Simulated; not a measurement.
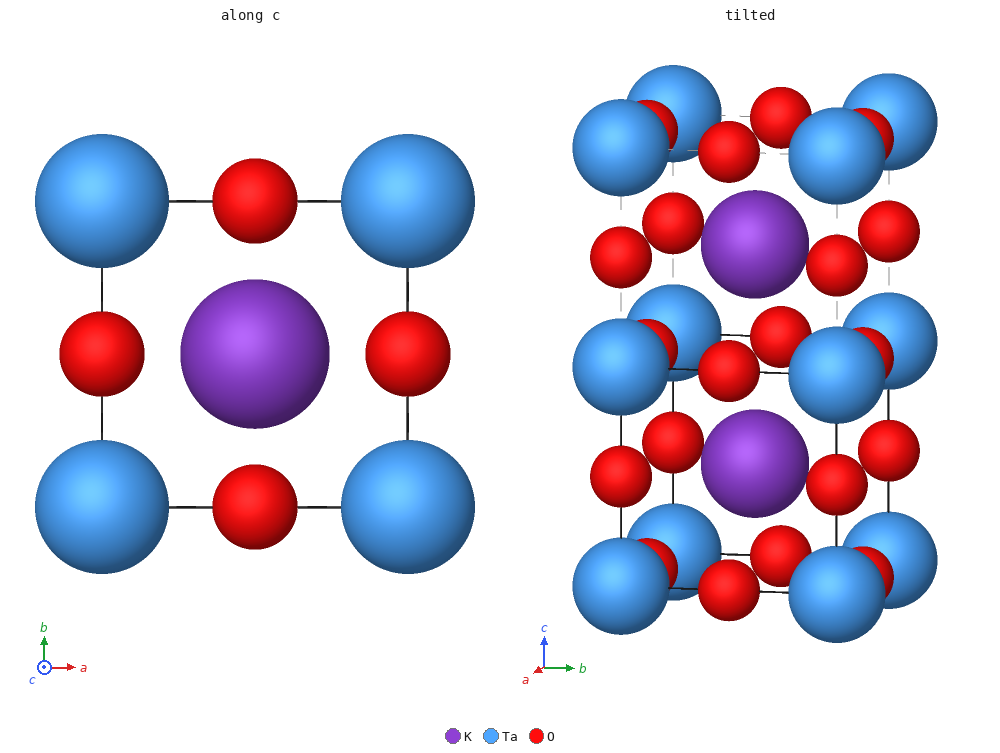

Structure drawing (spheres-only), viewed along the c axis and slightly off an axis. A 1×1×2 array of cells is drawn; the conventional unit cell has the solid edges.

KTaO3, space group Pm-3m (No. 221), a = 3.93 Å, b = 3.93 Å, c = 3.93 Å, α = 90.00°, β = 90.00°, γ = 90.00°.

The calculation used DFT PBEsol, scalar-relativistic, plane waves, PAW, with a cutoff energy of 420 eV, an 8×8×8 k-point grid, Gaussian smearing of 0.02 eV, no spin polarisation.

What is the band gap, if any?

Answer. A semiconductor at this level, with a gap of 2.23 eV.

What pressure does the calculation give for this cell?

Answer. The computed pressure is 10.0 GPa (compressed: it would expand).

The structure comes from a structure listed in the Materials Project. Earlier steps of the study may have refined or changed the cell and positions. It was run through an electronic-structure code as a DFT input.

At this level of theory the cell isn't at rest (compressed, at 10 GPa), so its distances can differ from those at equilibrium, the more so the softer the solid.

The run behind this (5 atoms in its input, 2 SCF iterations) took 7 s of wall time on one thread of AMD EPYC 7R43 (Zen 3), with a peak memory of 0.4 GiB. Launch command: `dft run input.yaml --threads 1 --pin off --max-ram 2560MiB --backend cpu --events-out ev --progress --plain --runs-dir out`. The host was shared with other jobs. The program was a development build.
